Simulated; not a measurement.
Hf8HS24 (cell charge −1, with a compensating background) (cell with a defect)

The calculation's input:

```
crystal:
  lattice:
    - [5.0389386951, -7.1360084063, 0.0177600884]
    - [5.0389386951, 7.1360084063, 0.0177600884]
    - [-1.1521079897, 0.0, 9.005916243]
  atoms:
    - { symbol: Hf, position: [0.9584404974, 0.3349313583, 0.6595913736] }
    - { symbol: Hf, position: [0.7024829503, 0.5809728216, 0.6623937514] }
    - { symbol: Hf, position: [0.4566488309, 0.8268018053, 0.6624120086] }
    - { symbol: Hf, position: [0.2105778774, 0.0827300541, 0.6595723698] }
    - { symbol: Hf, position: [0.2969903222, 0.421314071, 0.3535178353] }
    - { symbol: Hf, position: [0.0468269595, 0.6717895115, 0.3509864011] }
    - { symbol: Hf, position: [0.7963656155, 0.9206841049, 0.3530598812] }
    - { symbol: Hf, position: [0.5474597286, 0.1711493375, 0.3510374564] }
    - { symbol: S, position: [0.256435053, 0.6296478877, 0.1806373686] }
    - { symbol: S, position: [0.007569153, 0.8828537274, 0.182396496] }
    - { symbol: S, position: [0.7592764186, 0.126192472, 0.1809865702] }
    - { symbol: S, position: [0.5053351694, 0.3806798936, 0.1806017679] }
    - { symbol: S, position: [0.9593342539, 0.083950864, 0.813216703] }
    - { symbol: S, position: [0.7515635102, 0.3724151517, 0.8333741043] }
    - { symbol: S, position: [0.4735955796, 0.5978464464, 0.8216948744] }
    - { symbol: S, position: [0.2480162702, 0.8758124367, 0.8333194098] }
    - { symbol: S, position: [0.0568916283, 0.1812071597, 0.4541781235] }
    - { symbol: S, position: [0.8081581264, 0.4340295358, 0.4534951473] }
    - { symbol: S, position: [0.557757875, 0.6820830998, 0.452629075] }
    - { symbol: S, position: [0.3097221175, 0.9324612014, 0.4535115953] }
    - { symbol: S, position: [0.1933703998, 0.5712025591, 0.5562385146] }
    - { symbol: S, position: [0.9456638165, 0.818106872, 0.5574164488] }
    - { symbol: S, position: [0.6938195068, 0.0700182147, 0.5574586235] }
    - { symbol: S, position: [0.4468578852, 0.3176940276, 0.5562653097] }
    - { symbol: S, position: [0.2199331307, 0.3442309247, 0.815592074] }
    - { symbol: S, position: [0.9545161869, 0.5821956158, 0.8283823741] }
    - { symbol: S, position: [0.7094121547, 0.8337271785, 0.830376091] }
    - { symbol: S, position: [0.457816793, 0.0787992877, 0.8283881212] }
    - { symbol: S, position: [0.0481468702, 0.4207859389, 0.1801530643] }
    - { symbol: S, position: [0.7985432394, 0.673909701, 0.1809977671] }
    - { symbol: S, position: [0.5495061658, 0.9229282843, 0.1810528143] }
    - { symbol: S, position: [0.2968129506, 0.1718398865, 0.179990457] }
    - { symbol: H, position: [0.0045317011, 0.1293863309, -0.0414018062] }
  host:
    lattice:
      - [5.0389386951, 0.0, 0.0177600884]
      - [0.0, 3.5680042031, 0.0]
      - [-1.1521079897, 0.0, 9.005916243]
    atoms:
      - { symbol: Hf, position: [0.2838760568, 0.75, 0.6526329099] }
      - { symbol: Hf, position: [0.7161239432, 0.25, 0.3473670901] }
      - { symbol: S, position: [0.8856724167, 0.75, 0.1765573062] }
      - { symbol: S, position: [0.1143275833, 0.25, 0.8234426938] }
      - { symbol: S, position: [0.238155745, 0.25, 0.446670725] }
      - { symbol: S, position: [0.761844255, 0.75, 0.553329275] }
      - { symbol: S, position: [0.5294644393, 0.25, 0.823746507] }
      - { symbol: S, position: [0.4705355607, 0.75, 0.176253493] }
total_charge: -1
basis:
  ecutwfc: 420
  xc_grid: 2
kpoints:
  mp_grid: { grid: [2, 2, 2], shift: [0.5, 0.5, 0.5] }
hamiltonian:
  xc: pbesol
scf:
  occupations: { method: gaussian, width: 0.01 }
output:
  forces: true
  stress: false
  eigenvalues: true
  charged_corrections:
    defect_position: [0.02083333, 0.14583333, 0.1]
    epsilon: [[10.6802, 0.0, 0.0204], [0.0, 15.9022, 0.0], [0.0204, 0.0, 5.9803]]
  write_density: true
  write_potential: true
  elf: true
  volumetric_format: npy
relax:
  adjacent_minimum: "off"
  f_tol: 0.025
  max_steps: 45
```

Run with:

```sh
dft run input.yaml --threads 4 --pin off --max-ram 10240MiB --backend cpu --events-out ev --progress --plain --runs-dir out
```

The fields are those of the run's last geometry, not of the input's.

All numbers below come from DFT PBEsol, scalar-relativistic, plane waves, PAW.

The density is the valence pseudo-density of a PAW calculation; it isn't the true density close to the nuclei.

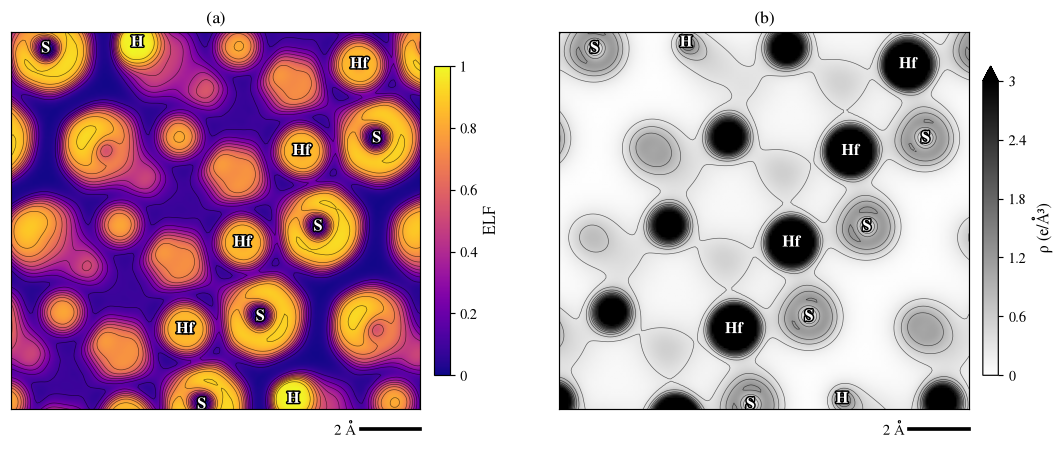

Figure 1. (a) electron localisation function; (b) valence electron density on the (111) plane of the calculation cell.

Question: What does the map show?

Answer:
- Atoms in the plane: Hf, S and H.
- Atoms just off the plane (Hf, 0.6 Å away and S, 0.5 Å away) can leave unmarked features too.
- Hf–S (2.57 Å): the density is about 0.45 e/Å³ at the midpoint; the ELF peaks at about 0.85 in the valence shell of S, 0.8 Å from its nucleus, and is about 0.40 at the midpoint.
- Hf–S (2.59 Å): ρ is about 0.42 e/Å³ halfway; the ELF peaks at about 0.85 in the valence shell of S, 0.8 Å from its nucleus, and is about 0.35 at the midpoint.
- Between the atoms the lowest density in this plane is 0.02 e/Å³.
- The features right at Hf lie inside the PAW spheres, where the map follows smoothed inner orbitals and isn't to be read closely.

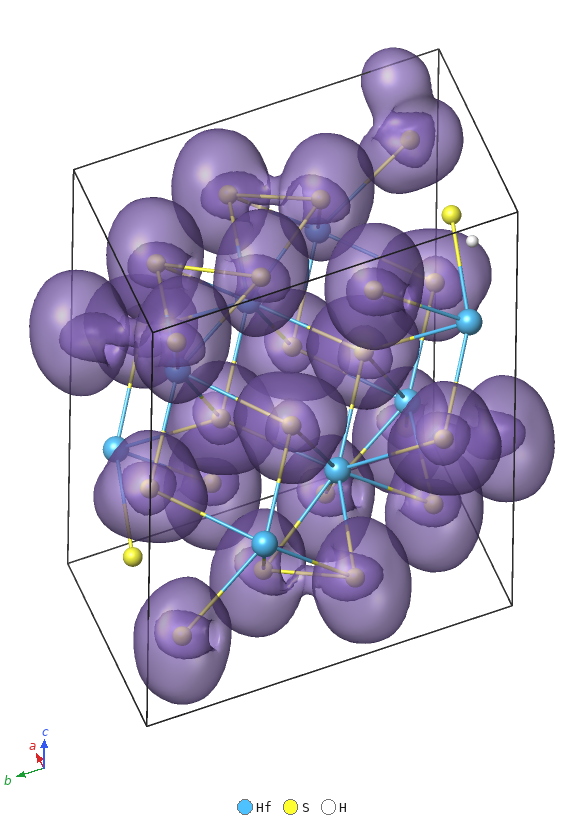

Figure 2. Isosurface of the ELF at 0.7 (purple), seen at an oblique angle. Core shells and regions of very low density are left out. Sticks mark near contacts.

Question: Identify the bonds, lone pairs and shells in this picture.

Answer: The surface consists of four regions between bonded S–S atoms, 15 regions wrapped around S (the valence shell of each) and one joined region spread over several atoms (H, S), in which their bonds and any lone pairs are merged, counted in one cell of 33 atoms. Any copies at cell faces, edges or corners count once. Along the contacts the grid gives the following. S–H (1.37 Å): the ELF climbs to about 1 towards the hydrogen, as it does in any bond to H (a covalent bond by its length). S–S (2.08 Å): the ELF peaks at about 0.75 between the atoms.

Question: Metal or insulator at this level of theory?

Answer: It has no gap at the Fermi level in this calculation.

The PBEsol relaxation behind this (33 atoms in its input) took 4.9 min on 4 threads of Intel Xeon Platinum 8259CL (Skylake/Cascade Lake), with a peak memory of 2.7 GiB. The machine was shared, so the time is rough. The program was a development build.
